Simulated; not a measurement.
# AlP (P1): convergence with wavefunction cutoff

Aim: find how far wavefunction cutoff must go before the results for AlP settle, at PBE. This setting moves, with any that are tied to it; all else stays.

Everything below comes from runs of the program. Logs are shortened: lines on timing, memory, paths and dates and some standing lists are left out, and cuts for length are marked.

## Step 1: The cell of the first run

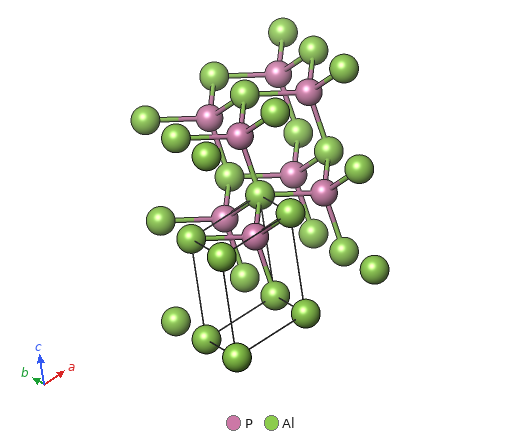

The structure, seen slightly off an axis (phosphorus pink, aluminium green).

The cell isn't the ideal one: atoms moved at random, drawn with an rms of 0.05 Å.

## Step 2: With wavefunction cutoff 200 eV

The input, input.yaml:

```yaml
crystal:
  lattice:
    - [0.0, 2.7255, 2.7255]
    - [2.7255, 0.0, 2.7255]
    - [2.7255, 2.7255, 0.0]
  atoms:
    - { symbol: P, position: [0.76755, 0.748622, 0.730921] }
    - { symbol: Al, position: [0.003879, -0.008762, -0.00151] }
hamiltonian:
  xc: pbe
  pseudopotentials: { kind: paw }
kpoints:
  mp_grid: { grid: [6, 6, 6] }
scf:
  occupations: { method: gaussian, width: 0.1 }
output:
  forces: true
  stress: true
  eigenvalues: true
basis:
  ecutwfc: "200 eV"
```

Potentials or basis: built-in PAW.

Launch:

```bash
> dft run input.yaml --threads 2 --pin off --max-ram 5632MiB --backend cpu --events-out ev --progress --plain --runs-dir out
```

Run time: 2.9 s. Hardware: 2 threads of Intel Xeon at 2.50GHz (Skylake/Cascade Lake), shared host; peak memory 0.29 GiB.

Results:

```
Free energy            : -1293.6155 eV
Pressure               : 4.7 GPa
Largest force          : 0.762 eV/Å
Band gap on the k mesh : 1.49 eV, indirect (least direct gap 3.45 eV)
```

## Step 3: With wavefunction cutoff 250 eV

Edit input.yaml of step 2 so:

```diff
@@ -20,2 +20,2 @@
 basis:
-  ecutwfc: "200 eV"
+  ecutwfc: "250 eV"
```

Potentials or basis: built-in PAW.

Launch:

```bash
> dft run input.yaml --threads 2 --pin off --max-ram 5632MiB --backend cpu --events-out ev --progress --plain --runs-dir out
```

Run time: 3.4 s. Hardware: 2 threads of Intel Xeon at 2.50GHz (Skylake/Cascade Lake), shared host; peak memory 0.3 GiB.

What came out:

| Quantity | Value |
| --- | --- |
| Free energy | -1294.1414 eV |
| Pressure | 3.0 GPa |
| Largest force | 0.708 eV/Å |
| Band gap on the k mesh | 1.41 eV, indirect (least direct gap 3.27 eV) |

## Step 4: With wavefunction cutoff 300 eV

Edit input.yaml of step 3 so:

```diff
@@ -20,2 +20,2 @@
 basis:
-  ecutwfc: "250 eV"
+  ecutwfc: "300 eV"
```

Launch:

```bash
> dft run input.yaml --threads 2 --pin off --max-ram 5632MiB --backend cpu --events-out ev --progress --plain --runs-dir out
```

Wall time 3.4 s (2 threads of Intel Xeon at 2.50GHz (Skylake/Cascade Lake), shared host); peak memory 0.32 GiB.

What came out:

```
Free energy            : -1294.3316 eV
Pressure               : 3.1 GPa
Largest force          : 0.693 eV/Å
Band gap on the k mesh : 1.40 eV, indirect (least direct gap 3.19 eV)
```

## Step 5: With wavefunction cutoff 350 eV

Edit input.yaml of step 4 so:

```diff
@@ -20,2 +20,2 @@
 basis:
-  ecutwfc: "300 eV"
+  ecutwfc: "350 eV"
```

Launch:

```bash
> dft run input.yaml --threads 2 --pin off --max-ram 5632MiB --backend cpu --events-out ev --progress --plain --runs-dir out
```

Wall time 3.4 s (2 threads of Intel Xeon at 2.50GHz (Skylake/Cascade Lake), shared host); peak memory 0.34 GiB.

What came out:

| Quantity | Value |
| --- | --- |
| Free energy | -1294.3898 eV |
| Pressure | 3.0 GPa |
| Largest force | 0.699 eV/Å |
| Band gap on the k mesh | 1.39 eV, indirect (least direct gap 3.18 eV) |

## Step 6: With wavefunction cutoff 400 eV

Edit input.yaml of step 5 so:

```diff
@@ -20,2 +20,2 @@
 basis:
-  ecutwfc: "350 eV"
+  ecutwfc: "400 eV"
```

Potentials or basis: built-in PAW.

Launch:

```bash
> dft run input.yaml --threads 2 --pin off --max-ram 5632MiB --backend cpu --events-out ev --progress --plain --runs-dir out
```

Wall time 3.8 s (2 threads of Intel Xeon at 2.50GHz (Skylake/Cascade Lake), shared host); peak memory 0.36 GiB.

The run converged. Its results:

| Quantity | Value |
| --- | --- |
| Free energy | -1294.4017 eV |
| Pressure | 2.9 GPa |
| Largest force | 0.700 eV/Å |
| Band gap on the k mesh | 1.39 eV, indirect (least direct gap 3.18 eV) |

## Step 7: With wavefunction cutoff 450 eV

Edit input.yaml of step 6 so:

```diff
@@ -20,2 +20,2 @@
 basis:
-  ecutwfc: "400 eV"
+  ecutwfc: "450 eV"
```

Launch:

```bash
> dft run input.yaml --threads 2 --pin off --max-ram 5632MiB --backend cpu --events-out ev --progress --plain --runs-dir out
```

It took 4.1 s on 2 threads of Intel Xeon at 2.50GHz (Skylake/Cascade Lake), shared host; peak memory 0.37 GiB.

It converged, with:

- Free energy: -1294.4032 eV
- Pressure: 2.9 GPa
- Largest force: 0.700 eV/Å
- Band gap on the k mesh: 1.39 eV, indirect (least direct gap 3.18 eV)

## Step 8: With wavefunction cutoff 500 eV

Edit input.yaml of step 7 so:

```diff
@@ -20,2 +20,2 @@
 basis:
-  ecutwfc: "450 eV"
+  ecutwfc: "500 eV"
```

Launch:

```bash
> dft run input.yaml --threads 2 --pin off --max-ram 5632MiB --backend cpu --events-out ev --progress --plain --runs-dir out
```

Wall time 4.7 s (2 threads of Intel Xeon at 2.50GHz (Skylake/Cascade Lake), shared host); peak memory 0.38 GiB.

The run converged. Its results:

```
Free energy            : -1294.4033 eV
Pressure               : 2.9 GPa
Largest force          : 0.700 eV/Å
Band gap on the k mesh : 1.39 eV, indirect (least direct gap 3.18 eV)
```

## Step 9: With wavefunction cutoff 600 eV

Edit input.yaml of step 8 so:

```diff
@@ -20,2 +20,2 @@
 basis:
-  ecutwfc: "500 eV"
+  ecutwfc: "600 eV"
```

Potentials or basis: built-in PAW.

Launch:

```bash
> dft run input.yaml --threads 2 --pin off --max-ram 5632MiB --backend cpu --events-out ev --progress --plain --runs-dir out
```

It took 6.8 s on 2 threads of Intel Xeon at 2.50GHz (Skylake/Cascade Lake), shared host; peak memory 0.41 GiB.

The run converged. Its results:

```
Free energy            : -1294.4036 eV
Pressure               : 2.9 GPa
Largest force          : 0.700 eV/Å
Band gap on the k mesh : 1.39 eV, indirect (least direct gap 3.18 eV)
```

## Step 10: With wavefunction cutoff 800 eV

Edit input.yaml of step 9 so:

```diff
@@ -20,2 +20,2 @@
 basis:
-  ecutwfc: "600 eV"
+  ecutwfc: "800 eV"
```

Potentials or basis: built-in PAW.

Launch:

```bash
> dft run input.yaml --threads 2 --pin off --max-ram 5632MiB --backend cpu --events-out ev --progress --plain --runs-dir out
```

The program printed:

```text
Warning: RAYON_NUM_THREADS=2 ignored (pool sized by the plan → 2); use --threads N
Engine: dft, x86_64-unknown-linux-gnu
Pseudopotentials: kind: paw
Pseudopotential: P, paw, valence charge 5, recommended cutoff 420 eV (normal), P.paw
Pseudopotential: Al, paw, valence charge 3, recommended cutoff 420 eV (normal), Al.paw
Functional definition: PBE
  parameter kappa = 0.804
  parameter beta = 0.06672455060314922
  exchange = pbe_x(kappa = kappa, mu = beta*pi^2/3)
  correlation = pbe_c(beta = beta)
Crystal: 2 atoms, lattice volume = 40.492 Å³
Basis set: ecut = 800 eV, 2085 PW (Γ), exchange–correlation on 72×72×72 points (8 copies of the dense FFT grid, shifted against one another)
Bands: 8, of which v1, the nominal top of the filled ones, is band 4 counted from 1 (3 counted from 0)
Symmetry: 1 space group operations
Space group: P1 (ITA 1), of the structure as read, at distance tolerance 3.4e-5 Å
k-points: 112 of 216 (time reversal used)
Non-local potential: P, projectors of the file, l = 0: 2, l = 1: 2, l = 2: 2
Non-local potential: Al, projectors of the file, l = 0: 2, l = 1: 2, l = 2: 1
PAW form: soft (Blöchl's): semilocal exchange-correlation on the pseudo side does not see the compensation charge
PAW one-centre angular grid: P, 110 points (default); XC on 64 Gauss nodes
PAW one-centre angular grid: Al, 110 points (default); XC on 64 Gauss nodes
Initial density: superposition of atomic densities (neutral atoms: chi_scale 0, normalization atom), corrected by the library's trained network
Initial wavefunctions: pseudopotential atomic-orbital guess
Functional: x = pbe(κ = 0.804, μ = 0.2195149727645171), c = pbe(β = 0.06672455060314922)
SCF iter   1: F=—  HF=-1294.403661 eV  |F-HF|=—  |Δ(HF+E_count)|=         —  Δρ=1.03e-3  dr2=6.56e-4  ethr=1.77e-3  ⟨swp⟩=5.8  Hψ=8099  notcnv=0
preconditioner: auto → none  [insulator: Δε(μ)=1.379 eV  Ē_g=9.993 eV  σ=0.100 eV  W_gap=1.00  n_scr=8 (ndim 8)  ℏωp=16.5 eV  f_vac=0.000  D(μ)=0.00/eV (n_scr^D=0)  ε∞_Penn≈3.7]
SCF iter   2: F=—  HF=-1294.403642 eV  |F-HF|=—  |Δ(HF+E_count)|=   1.83e-5  Δρ=3.37e-4  dr2=3.18e-5  ethr=8.19e-6  ⟨swp⟩=2.2  Hψ=2212  notcnv=0
SCF iter   3: F=—  HF=-1294.403683 eV  |F-HF|=—  |Δ(HF+E_count)|=   4.10e-5  Δρ=1.31e-4  dr2=3.79e-6  ethr=3.98e-7  ⟨swp⟩=2.5  Hψ=1344  notcnv=0
SCF iter   4: F=—  HF=-1294.403690 eV  |F-HF|=—  |Δ(HF+E_count)|=   7.03e-6  Δρ=2.26e-5  dr2=3.49e-7  ethr=4.74e-8  ⟨swp⟩=2.2  Hψ=1343  notcnv=0
iter 5 did not close the SCF: its close was put off for the readings that it lacked (scf_convergence_deferred on its scf_iter line)
SCF iter   5: F=-1294.403690 eV  HF=-1294.403690 eV  |F-HF|=2.18e-9  |Δ(HF+E_count)|=   1.28e-7  Δρ=2.95e-6  dr2=2.48e-9  ethr=4.37e-9  ⟨swp⟩=2.6  Hψ=1313  notcnv=0
SCF iter   6: F=-1294.403690 eV  HF=-1294.403690 eV  |F-HF|=1.98e-10  |Δ(HF+E_count)|=   2.73e-9  Δρ=1.01e-6  dr2=5.51e-10  ethr=3.10e-11  ⟨swp⟩=3.4  Hψ=5217  notcnv=0
SCF 1 converged in 6 iterations: F = -1294.403690 eV  dr2 = 5.51e-10
SCF converged after 6 iterations
Free energy (F): -1294.403690 eV
Harris-Foulkes:  -1294.403690 eV  (|F-HF|=1.98e-10)
Internal energy: -1294.403690 eV  (E = F + TS)
E sigma→0 (E₀):  -1294.403690 eV
Fermi energy:    5.952850 eV
--- Per-component energies (eV) ---
  E_band       = 5.153775
  E_kinetic    = 94.175346
  E_local      = -81.975711  (includes V_loc(G=0)·N_el)
  E_nonlocal   = 44.727185
  E_hartree    = 24.939796
  E_xc         = -101.688126
  E_vxc        = -90.251700  (∫ρ·V_xc dr)
  E_paw        = -1036.956187  (= ΣΔE_a)
  E_vpaw       = -11.400835  (= ΣTr[D̂ρ^β])
  E_aug_tail   = -0.000000  (compensation charges beyond the density's cutoff)
  E_ewald      = -237.625993
  E_smearing   = -0.000000  (= −TS)
  E_closure    = -0.000000  (closes the sum)
  Σ components = -1294.403690   (vs F -1294.403690, Δ=0.00e0)
--- Forces (eV/Å), atoms counted from 1 ---
  atom   1  P      0.30994527     0.16243845    -0.60580507
  atom   2  Al    -0.30994728    -0.16243989     0.60581036
  max |Σ_I F_I| component: 5.29e-6 eV/Å
--- Stress (GPa, compression-positive) ---
        2.963971       2.049274      -0.513614
        2.049272       3.001509      -1.034512
       -0.513616      -1.034517       2.821785
  P = ⅓ Tr σ = 2.9291 GPa (29.291 kbar)
--- Band table (eV; the first three rows and the last of 112) ---
  k-point 0: bands = ["-6.4346", "4.9022", "5.1225", "5.2585", "8.4414", "9.6092", "9.6470", "9.7424"]
  k-point 1: bands = ["-6.1260", "3.0908", "4.8568", "4.9975", "8.7892", "10.0751", "10.1622", "10.7556"]
  k-point 2: bands = ["-5.3166", "0.6257", "4.4679", "4.6084", "8.2119", "10.1353", "10.3016", "13.0181"]
  k-point 111: bands = ["-4.7375", "-0.4777", "4.2069", "4.4814", "7.9321", "9.7588", "10.0922", "13.3798"]
```

It took 8.9 s on 2 threads of Intel Xeon at 2.50GHz (Skylake/Cascade Lake), shared host; peak memory 0.46 GiB.

What came out:

- Free energy: -1294.4037 eV
- Pressure: 2.9 GPa
- Largest force: 0.700 eV/Å
- Band gap on the k mesh: 1.39 eV, indirect (least direct gap 3.18 eV)

## Step 11: Result

```csv
wavefunction cutoff,"energy less the tightest run, at zero smearing (meV/atom)",pressure (GPa),largest force (eV/Å),gap on the mesh (eV),SCF cycles,CPU time (s),peak memory (GiB)
200 eV,394.07,4.66,0.762,1.489,6,3.6,0.29
250 eV,131.13,3.01,0.708,1.411,6,4.5,0.3
300 eV,36.05,3.05,0.693,1.400,6,5.2,0.32
350 eV,6.92,2.96,0.699,1.394,6,5.9,0.34
400 eV,0.97,2.94,0.700,1.393,6,6.8,0.36
450 eV,0.27,2.93,0.700,1.393,6,7.7,0.37
500 eV,0.18,2.93,0.700,1.393,6,8.7,0.38
600 eV,0.06,2.93,0.700,1.393,6,13,0.41
800 eV,0.00,2.93,0.700,1.393,6,16,0.46
```

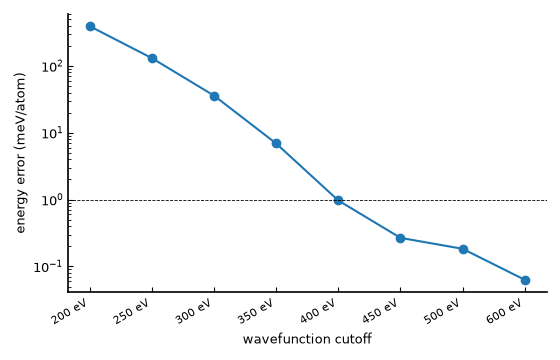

Size of the energy error against the tightest run, which is left out; errors under 0.01 meV/atom are drawn at 0.01, and the dashed line marks 1 meV/atom.

Against the tightest run, the energy stays within 1 meV/atom from 400 eV on; the pressure stays within 0.1 GPa from 350 eV on; the largest force stays within 0.005 eV/Å from 350 eV on; the gap on the mesh stays within 0.01 eV from 300 eV on. The tightest run that finished is the yardstick and may itself not be fully converged.
